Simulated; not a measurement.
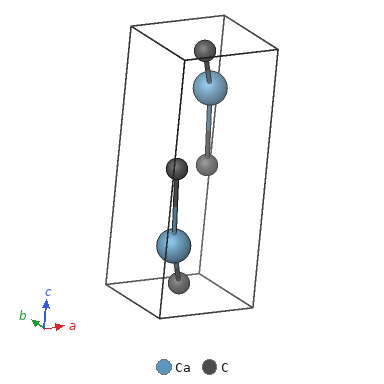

System: CaC₂, space group C2/m (No. 12). The picture shows the cell.

Input of the run:
```
crystal:
  lattice:
    - [3.5336807048, -1.888433938, 0.000942337]
    - [3.5336807048, 1.888433938, 0.000942337]
    - [-2.1350375893, 0.0, 7.031342023]
  atoms:
    - { symbol: Ca, position: [0.7992773173, 0.7992773173, 0.7533952015] }
    - { symbol: Ca, position: [0.2007226827, 0.2007226827, 0.2466047985] }
    - { symbol: C, position: [0.0802240562, 0.0802240562, 0.5654563401] }
    - { symbol: C, position: [0.9197759438, 0.9197759438, 0.4345436599] }
    - { symbol: C, position: [0.4508773965, 0.4508773965, 0.0589812665] }
    - { symbol: C, position: [0.5491226035, 0.5491226035, 0.9410187335] }
kpoints:
  mp_grid: { grid: [6, 6, 4] }
hamiltonian:
  xc: pbesol
scf:
  occupations: { method: fixed }
phonons:
  method: dfpt
  dielectric: true
  qpoints: [[0, 0, 0]]
  rigid_motions: translations
```

Command:
```bash
dft run input.yaml --threads 4 --pin off --max-ram 5529MiB --backend cpu --events-out ev --progress --plain --runs-dir out
```

Method: Born effective charges by linear response at the zone centre, in units of the proton charge, Cartesian axes of the given cell; DFT, PBEsol, plane waves, PAW. Level: PBEsol, no spin polarisation.

periodic directions 3; potentials PAW; wave cutoff 420 eV; k mesh 6×6×4.

Predict the mean Born effective charge of each atom. The cases: Ca 1; Ca 2; C 1; C 2; C 3; C 4.

Ca 1 and Ca 2 share the largest size, 2.29 e, and the charges add up to 0.00 e. The diagonal components of each atom differ by at most 0.11 e.

```tsv
atom	mean Born effective charge (e)	Born charge xx (e)	Born charge zz (e)
Ca 1	2.29	2.256	2.330
Ca 2	2.29	2.256	2.330
C 1	-1.16	-1.191	-1.166
C 2	-1.16	-1.191	-1.166
C 3	-1.13	-1.065	-1.164
C 4	-1.13	-1.065	-1.164
```

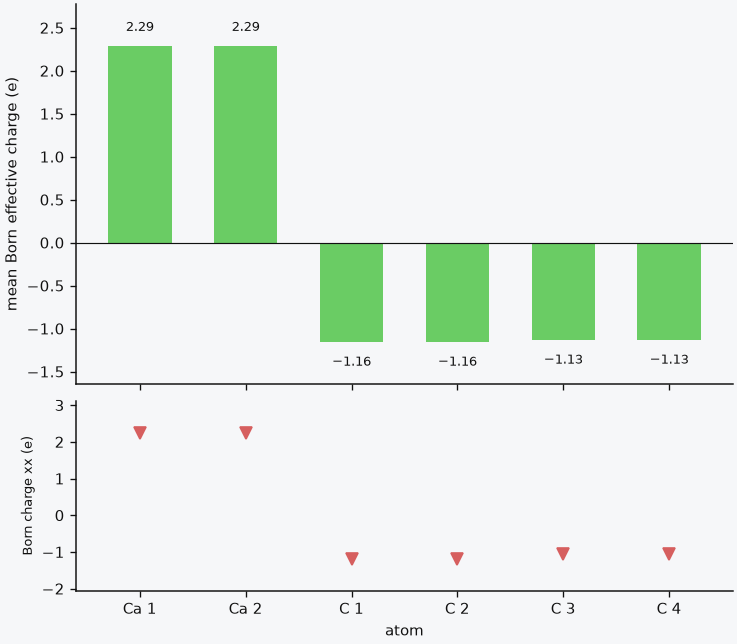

The PBEsol phonon run behind this took 99 s of wall time on 4 threads of Intel Xeon Platinum 8259CL (Skylake/Cascade Lake), with a peak memory of 1.1 GiB. The host was shared, and the program was a development build.
